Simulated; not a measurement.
## Geometry relaxation of TaN (part 2 of 2)

Continued. System: TaN (P-62m, 6 atoms in the cell). Method: DFT r2SCAN, scalar-relativistic, plane waves, PAW, no spin polarisation; cutoff 500 eV, 12×12×12 k-mesh, Gaussian smearing of 0.1 eV. The structure derives from an entry of the Crystallography Open Database.

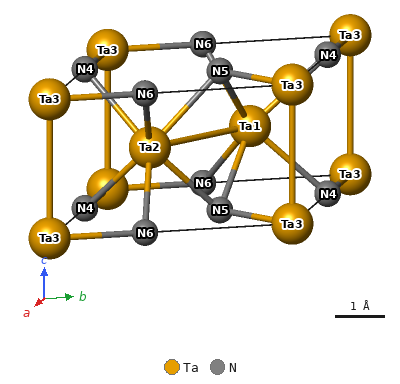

**Figure 1.** The geometry at step 3 of the log (ball-and-stick view of the cell of the calculation, seen slightly off an axis; atoms are numbered from 1 in the order of the input).

### Output, continued
```
--- Per-component energies (eV) ---
  E_band       = -268.097332
  E_kinetic    = 1503.060460
  E_local      = -2035.276147  (includes V_loc(G=0)·N_el)
  E_nonlocal   = 179.173896
  E_hartree    = 691.780843
  E_xc         = -796.277129
  E_vxc        = -924.085767  (∫ρ·V_xc dr)
  E_paw        = -25656.730014  (= ΣΔE_a)
  E_vpaw       = -422.044275  (= ΣTr[D̂ρ^β])
  E_aug_tail   = 0.000297  (compensation charges beyond the density's cutoff)
  E_vtau       = 47.512597  (kinetic-family band-sum trace: ∫τ·v_τ [+ j·A + Jᵃ·Aᵃ] dr)
  E_ewald      = -4878.916428
  E_core_change = -2.357535  (= ΣΔE_core)
  E_smearing   = -0.002223  (= −TS)
  E_closure    = -0.000000  (closes the sum)
  Σ components = -30995.543980   (vs F -30995.543980, Δ=0.00e0)
--- Forces (eV/Å), atoms counted from 1 ---
  atom   1  Ta    -0.00000000     0.00000000     0.00000000
  atom   2  Ta    -0.00000000     0.00000000     0.00000000
  atom   3  Ta     0.00000000     0.00000000    -0.00000000
  atom   4  N     -0.00204924     0.00000000     0.00000000
  atom   5  N      0.00102462     0.00177469     0.00000000
  atom   6  N      0.00102462    -0.00177469     0.00000000
  max |Σ_I F_I| component: 8.78e-17 eV/Å
--- Stress (GPa, compression-positive) ---
       -0.017443       0.000000      -0.000000
        0.000000      -0.017443       0.000000
       -0.000000       0.000000       0.024349
  P = ⅓ Tr σ = -0.0035 GPa (-0.035 kbar)
--- Band table (eV; the first three rows and the last of 133) ---
  k-point 0: bands = ["-51.6773", "-51.6296", "-50.9846", "-17.8377", "-17.8377", "-17.4700", "-17.4700", "-17.2879", "-17.1762", "-17.0000", "-17.0000", "-16.3558", "0.3009", "2.9662", "2.9662", "10.0014", "12.8028", "12.8028", "12.9553", "13.6556", "13.6556", "14.4126", "14.4126", "15.1036", "16.1115", "17.7150", "18.7301", "18.7301", "20.4439", "20.4439", "21.5889", "21.7526", "21.7526"]
  k-point 1: bands = ["-51.6741", "-51.6265", "-50.9816", "-17.8273", "-17.8273", "-17.4596", "-17.4596", "-17.3503", "-17.2312", "-16.9990", "-16.9990", "-16.4058", "0.4331", "2.9296", "2.9296", "10.2356", "12.6907", "12.6907", "13.0722", "13.5784", "13.5784", "14.3848", "14.3848", "14.7170", "16.3569", "18.0692", "18.4119", "18.4119", "20.8392", "20.8392", "21.7034", "21.8096", "21.8096"]
  k-point 2: bands = ["-51.6654", "-51.6182", "-50.9737", "-17.7988", "-17.7988", "-17.5175", "-17.4304", "-17.4304", "-17.3791", "-16.9966", "-16.9966", "-16.5407", "0.8021", "2.8273", "2.8273", "10.8938", "12.3597", "12.3597", "13.1406", "13.5036", "13.5036", "14.0870", "14.2057", "14.2057", "17.1213", "17.9892", "17.9892", "18.9017", "21.2949", "21.2949", "21.7874", "21.7874", "22.0399"]
  k-point 132: bands = ["-51.6068", "-51.6068", "-50.9409", "-18.0728", "-18.0728", "-17.7471", "-17.4900", "-17.4900", "-17.2487", "-17.0420", "-16.9847", "-16.9847", "2.0501", "2.7245", "2.7245", "11.2350", "11.2350", "12.0751", "12.0751", "12.4177", "12.5938", "12.8379", "15.3964", "15.3964", "17.0588", "17.0588", "17.8107", "22.3210", "22.3210", "22.3502", "22.5352", "22.5352", "23.6256"]
--- Relaxed structure (4 steps of the walk, 3 accepted, 1 SCFs on fresh bases) ---
  F+E_penalty+E_count = -30995.54398009 eV   max|allowed force component| = 2.049e-3 eV/Å   (the final SCF, on the basis selected at the relaxed cell)
  cell:  # Å, volume = 68.1431 Å³
    - [5.199629824868638, -2.8887789205898137e-11, 0.0]
    - [-2.5998149124093017, 4.503011518625916, 0.0]
    - [0.0, 0.0, 2.9103592735632473]
  atoms:
    - { symbol: Ta, position: [0.33333333333333337, 0.6666666666666666, 0.49999999999999994] }
    - { symbol: Ta, position: [0.6666666666666666, 0.33333333333333337, 0.49999999999999994] }
    - { symbol: Ta, position: [3.8470731430807724e-20, 4.216464763235867e-20, 0.0] }
    - { symbol: N, position: [0.39240636451418065, 6.834624441813965e-20, 0.0] }
    - { symbol: N, position: [0.6075936354858193, 0.6075936354858193, 0.0] }
    - { symbol: N, position: [5.551115123125783e-17, 0.39240636451418065, 0.0] }
```

### Trajectory as extended XYZ (Å, eV, eV/Å), 5 frames, from step=1 to step=5
```
6
Lattice="5.1960 0.0000 0.0000 -2.5980 4.4999 0.0000 0.0000 0.0000 2.9110" Properties=species:S:1:pos:R:3:forces:R:3 step=1 energy=-30995.54373 pressure_GPa=0.31
Ta    0.0000    2.9999    1.4555    0.0000   0.0000   0.0000
Ta    2.5980    1.5000    1.4555    0.0000   0.0000   0.0000
Ta    0.0000    0.0000    0.0000    0.0000   0.0000   0.0000
N     2.0412    0.0000    0.0000   -0.0388   0.0000   0.0000
N     1.5774    2.7321    0.0000    0.0194   0.0336   0.0000
N    -1.0206    1.7678    0.0000    0.0194  -0.0336   0.0000
6
Lattice="5.2045 0.0000 0.0000 -2.6022 4.5072 0.0000 0.0000 0.0000 2.9066" Properties=species:S:1:pos:R:3:forces:R:3 step=2 energy=-30995.54354 pressure_GPa=-0.14 accepted=F
Ta    0.0000    3.0048    1.4533    0.0000   0.0000   0.0000
Ta    2.6022    1.5024    1.4533    0.0000   0.0000   0.0000
Ta    0.0000    0.0000    0.0000    0.0000   0.0000   0.0000
N     2.0410    0.0000    0.0000    0.0105   0.0000   0.0000
N     1.5817    2.7397    0.0000   -0.0052  -0.0091   0.0000
N    -1.0205    1.7676    0.0000   -0.0052   0.0091   0.0000
6
Lattice="5.1998 0.0000 0.0000 -2.5999 4.5032 0.0000 0.0000 0.0000 2.9104" Properties=species:S:1:pos:R:3:forces:R:3 step=3 energy=-30995.54393 pressure_GPa=-0.04
Ta    0.0000    3.0021    1.4552    0.0000   0.0000   0.0000
Ta    2.5999    1.5011    1.4552    0.0000   0.0000   0.0000
Ta    0.0000    0.0000    0.0000    0.0000   0.0000   0.0000
N     2.0407    0.0000    0.0000   -0.0083   0.0000   0.0000
N     1.5795    2.7359    0.0000    0.0041   0.0072   0.0000
N    -1.0204    1.7673    0.0000    0.0041  -0.0072   0.0000
6
Lattice="5.1996 0.0000 0.0000 -2.5998 4.5030 0.0000 0.0000 0.0000 2.9104" Properties=species:S:1:pos:R:3:forces:R:3 step=4 energy=-30995.54394 pressure_GPa=-0.00
Ta    0.0000    3.0020    1.4552    0.0000   0.0000   0.0000
Ta    2.5998    1.5010    1.4552    0.0000   0.0000   0.0000
Ta    0.0000    0.0000    0.0000    0.0000   0.0000   0.0000
N     2.0404    0.0000    0.0000   -0.0020   0.0000   0.0000
N     1.5796    2.7360    0.0000    0.0010   0.0018   0.0000
N    -1.0202    1.7670    0.0000    0.0010  -0.0018   0.0000
6
Lattice="5.1996 0.0000 0.0000 -2.5998 4.5030 0.0000 0.0000 0.0000 2.9104" Properties=species:S:1:pos:R:3:forces:R:3 step=5 energy=-30995.54398 pressure_GPa=-0.00
Ta    0.0000    3.0020    1.4552    0.0000   0.0000   0.0000
Ta    2.5998    1.5010    1.4552    0.0000   0.0000   0.0000
Ta    0.0000    0.0000    0.0000    0.0000   0.0000   0.0000
N     2.0404    0.0000    0.0000   -0.0020   0.0000   0.0000
N     1.5796    2.7360    0.0000    0.0010   0.0018   0.0000
N    -1.0202    1.7670    0.0000    0.0010  -0.0018   0.0000
```

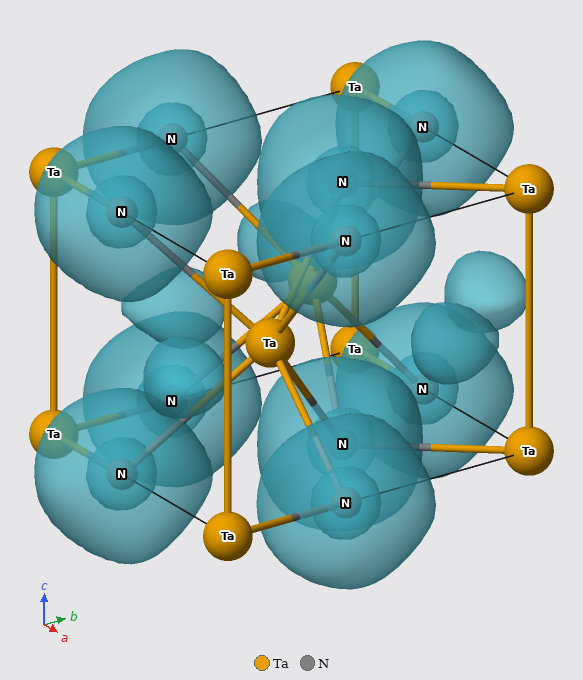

**Figure 2.** Isosurface of the electron localisation function at 0.6 (cyan), seen slightly off an axis. Only the valence region is drawn (cores and ρ < 0.01 e/Å³ removed). Sticks mark near contacts. The outline is the cell set on symmetry axes. Profiles from the grid: Ta–N (2.04 Å): the ELF is about 0.30 at the midpoint; no shared pair; the contact is polar. Ta–Ta (2.91 Å): the ELF is about 0.20 at the midpoint; no shared electron pair. The plotted fields are those of the smooth pseudo-waves, so they aren't physical inside the PAW spheres.

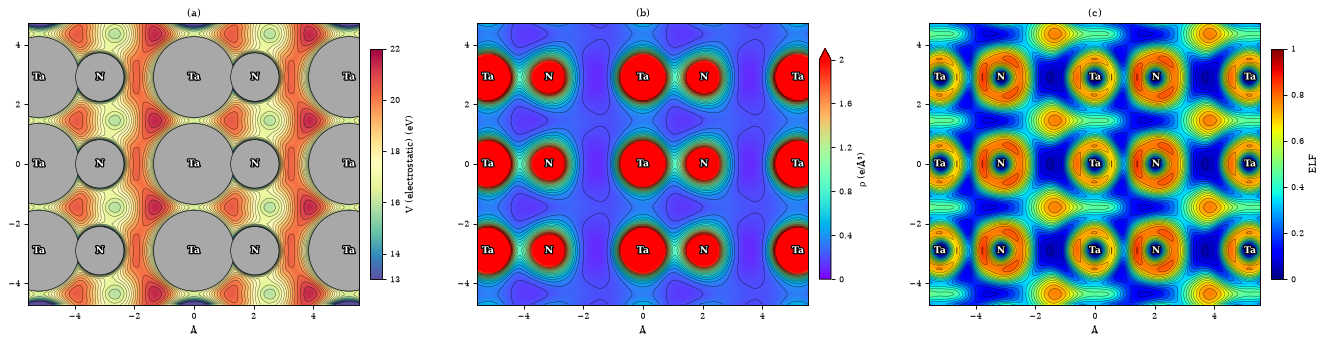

**Figure 3.** (a) electrostatic potential (local pseudopotential plus Hartree) felt by an electron; (b) valence charge density (pseudo); (c) electron localisation function on the (010) plane of the conventional cell. Grey discs, where drawn, cover atomic cores. The section cuts through Ta and N sites. Ta–N (2.04 Å): the density is about 0.87 e/Å³ at the midpoint; the ELF is about 0.30 at the midpoint (a polar contact without a shared pair, in a metal). Ta–Ta (2.91 Å): the density is about 0.34 e/Å³ at the midpoint; the ELF is about 0.45 at the midpoint; no localised pair between them. Away from the nuclei the density in this plane falls to 0.11 e/Å³ at its lowest.  The strong features right at Ta lie inside the PAW spheres (semicore, d or f shells) and say nothing about bonding. Outside the cores the potential energy rises away from the atoms and is highest about 1.9 Å from the nearest atoms; outside the discs it spans about 8 eV, and its zero is arbitrary.

The run was set up as follows.

### Input
```yaml
crystal:
  lattice:
    - [5.1960008669, 0.0, 0.0]
    - [-2.5980004334, 4.4998687488, 0.0]
    - [0.0, 0.0, 2.911]
  atoms:
    - { symbol: Ta, position: [0.3333333333, 0.6666666667, 0.5] }
    - { symbol: Ta, position: [0.6666666667, 0.3333333333, 0.5] }
    - { symbol: Ta, position: [0.0, 0.0, 0.0] }
    - { symbol: "N", position: [0.39285, 0.0, 0.0] }
    - { symbol: "N", position: [0.60715, 0.60715, 0.0] }
    - { symbol: "N", position: [0.0, 0.39285, 0.0] }
basis:
  ecutwfc: 500
kpoints:
  mp_grid: { grid: [12, 12, 12] }
hamiltonian:
  xc: r2scan
scf:
  occupations: { method: gaussian, width: 0.1 }
output:
  forces: true
  stress: true
  eigenvalues: true
  write_density: true
  write_potential: true
  elf: true
  volumetric_format: npy
relax:
  adjacent_minimum: "off"
  f_tol: 0.005
  max_steps: 80
  cell: { stress_tol: 0.05 }
```

Run as:
```bash
dft run input.yaml --threads 2 --pin off --max-ram 5120MiB --backend cpu --events-out ev --progress --plain --runs-dir out
```

### Key numbers

| quantity | value |
| --- | --- |
| outcome | converged |
| space group (tolerance 0.01 Å) | P-62m (189) |
| electrons treated | 54 |
| free energy | −30995.5440 eV |
| Fermi energy | 19.761 eV |
| gap on the k-point mesh | none (metallic) |
| pressure | 0.00 GPa |
| final volume | 68.14 Å³ |
| largest force (length of the vector) at the end | 0.002 eV/Å |
| final cell | a = 5.200 Å, b = 5.200 Å, c = 2.910 Å, α = 90.00°, β = 90.00°, γ = 120.00° |
| hardware | 2 threads of AMD EPYC (Zen 3), 32 GiB of memory available, shared host |
| wall time | 2.1 min (CPU time 4.1 min) |
| peak memory | 0.73 GiB |

### Remarks

Spin–orbit coupling is left out, which matters for Ta.
